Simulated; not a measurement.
Sn7BiO16 (cell with a defect)

```yaml
crystal:
  lattice:
    - [-4.82719, 4.82719, 0.00000]
    - [-4.82719, -4.82719, 0.00000]
    - [4.82719, 0.00000, 6.47630]
  atoms:
    - { symbol: Bi, position: [0.62500, 0.12500, 0.25000] }
    - { symbol: Sn, position: [0.87885, 0.37885, 0.75770] }
    - { symbol: Sn, position: [0.12500, 0.62500, 0.25000] }
    - { symbol: Sn, position: [0.37115, 0.87115, 0.74230] }
    - { symbol: Sn, position: [0.99775, 0.99775, 0.99551] }
    - { symbol: Sn, position: [0.25225, 0.25225, 0.50449] }
    - { symbol: Sn, position: [0.49902, 0.49902, 0.99804] }
    - { symbol: Sn, position: [0.75098, 0.75098, 0.50196] }
    - { symbol: O, position: [0.94056, 0.12500, 0.25000] }
    - { symbol: O, position: [0.17974, 0.37464, 0.74928] }
    - { symbol: O, position: [0.43271, 0.62500, 0.25000] }
    - { symbol: O, position: [0.68046, 0.87536, 0.75072] }
    - { symbol: O, position: [0.30944, 0.12500, 0.25000] }
    - { symbol: O, position: [0.56954, 0.37464, 0.74928] }
    - { symbol: O, position: [0.81729, 0.62500, 0.25000] }
    - { symbol: O, position: [0.07026, 0.87536, 0.75072] }
    - { symbol: O, position: [0.49192, 0.19119, 0.98384] }
    - { symbol: O, position: [0.75808, 0.45735, 0.51616] }
    - { symbol: O, position: [0.00156, 0.69564, 0.00311] }
    - { symbol: O, position: [0.24844, 0.94253, 0.49689] }
    - { symbol: O, position: [0.49192, 0.79265, 0.98384] }
    - { symbol: O, position: [0.75808, 0.05881, 0.51616] }
    - { symbol: O, position: [0.00156, 0.30747, 0.00311] }
    - { symbol: O, position: [0.24844, 0.55436, 0.49689] }
```

The program warned that a starting moment wasn't kept; spin-polarised, but the moments vanished.

All numbers below come from an electronic-structure code, DFT PBE, scalar-relativistic, plane waves, PAW.

Question: What can the converged valence pseudo-density and electron localisation function tell about the bonding?

Answer: Bi–O (2.15 Å): the density is about 0.65 e/Å³ at the midpoint; the ELF peaks at about 0.80 in the valence shell of O, 0.6 Å from its nucleus, and drops to about 0.25 between the two atoms: no shared electron pair shows on this line.
Sn–O (2.10 Å): ρ at the midpoint is about 0.61 e/Å³; the ELF peaks at about 0.85 in the valence shell of O, 0.6 Å from its nucleus, and is about 0.25 at the midpoint; no localised pair shows between them.

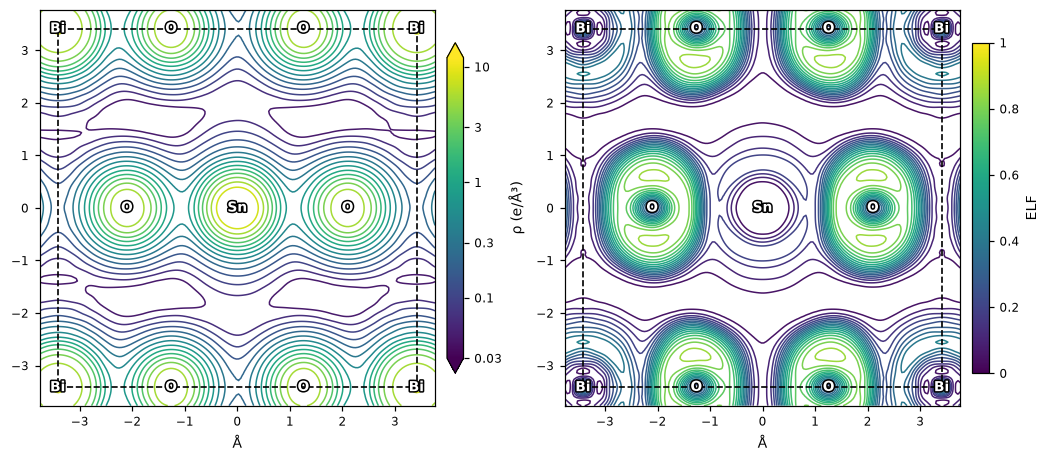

Computed valence pseudo-density and electron localisation function on the (001) plane of the calculation cell, in this order. 

Core electrons are frozen (PAW), and the valence fields are smoothed inside the atomic spheres.

The PBE relaxation behind this (24 atoms in its input) needed 74 s (wall time) on 8 threads of Arm Neoverse V1, with a peak memory of 1.8 GiB. The command was `dft run input.yaml --threads 8 --pin off --max-ram 16384MiB --backend cpu --events-out ev --progress --plain --runs-dir out`. The host was shared, and the program was a development build.
